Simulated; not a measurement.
System: CsCl-type RbCl, space group Pm-3m (No. 221), 2 atoms in the cell, relaxed with r2SCAN.

```
Rb Cl
1.0
     3.93246    0.00000    0.00000
     0.00000    3.93246    0.00000
     0.00000    0.00000    3.93246
Rb Cl
1 1
Direct
  0.00000 0.00000 0.00000
  0.50000 0.50000 0.50000
```

Level of theory: PBE, built-in PAW set, no spin polarisation, no spin-orbit coupling, 6×6×6 k mesh, 420 eV cutoff, Fermi-Dirac smearing of 0.02 eV.

What does the calculation give for the electronic structure?

There is a gap; over the k points computed it is 4.98 eV (indirect; the smallest direct gap on the k mesh is 5.07 eV). Within the window shown, the tallest peak of the filled states lies 0.4 eV under the valence-band top, at about 4.7 states per eV and cell.

LDA, GGA and most meta-GGA functionals understate gaps. The usual form of RbCl is rocksalt.

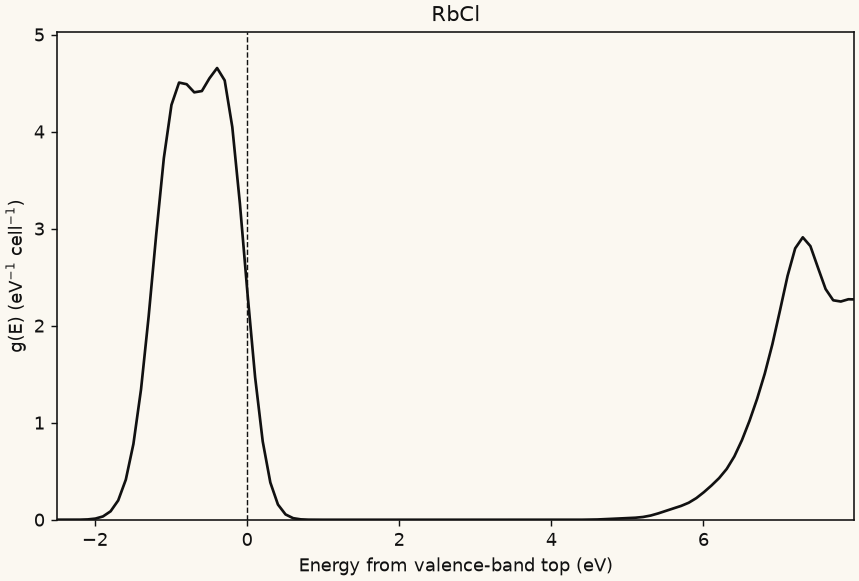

Density of states. Energies are counted from the top of the valence band. The DOS curve is built from the levels of the k mesh with Gaussians 0.55 eV wide, which also blur the band edges; ripples of that width can come from the mesh.

Cost: the PBE band structure behind this (2 atoms in its input) took 0.79 s of wall time on 2 threads (processor not recorded). Command: `dft run input.yaml --threads 2 --pin off --max-ram 2211MiB --backend cpu --events-out ev --progress --plain --runs-dir out`. The program was a development build.
